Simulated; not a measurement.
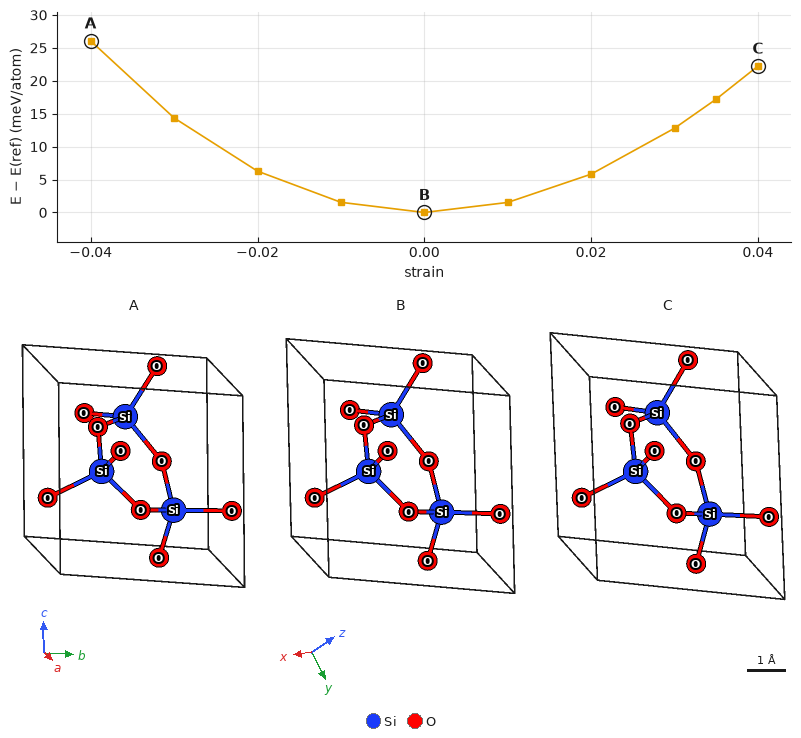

Energy scan for crystalline SiO2 (R32), in which the cell is strained along y alone, with the atoms kept at their fractional coordinates. x, y and z are the Cartesian axes of the input. The lettered frames are marked on the plot. A ball-and-stick model of the cell of the calculation, seen slightly off an axis.

Method: DFT LDA, scalar-relativistic, plane waves, PAW. Settings: plane-wave cutoff 420 eV; k-point mesh 6 × 6 × 6; occupations gaussian; smearing width 0.05 eV; no spin polarisation. Energies (free energies at the smearing named) are counted from the relaxed crystal.

Describe the profile.

The lowest computed point lies at the strain 0.00 (0.0 meV/atom). The end points stand at 26.1 meV/atom (−0.04) and 22.2 meV/atom (0.04). The curvature at zero strain, (1/V) d²E/dε², is about 310 GPa; it is C₂₂ with clamped ions. The distortion takes the space group from R32 to C2. At the strain −0.04 the cell of the drawing goes a 5.265 → 5.226 Å, b 5.265 → 5.226 Å, c 5.265 → 5.107 Å, α 97.6° → 96.1°, β 97.6° → 96.1°, γ 97.6° → 98.6°.

Time and hardware: 10 of the runs behind this (LDA single point; inputs of 9 atoms) took 7.4 to 21 s of wall time each (median 15 s), on 2 threads of Intel Xeon Platinum 8259CL (Skylake/Cascade Lake). The hosts were shared, and the program was a development build.
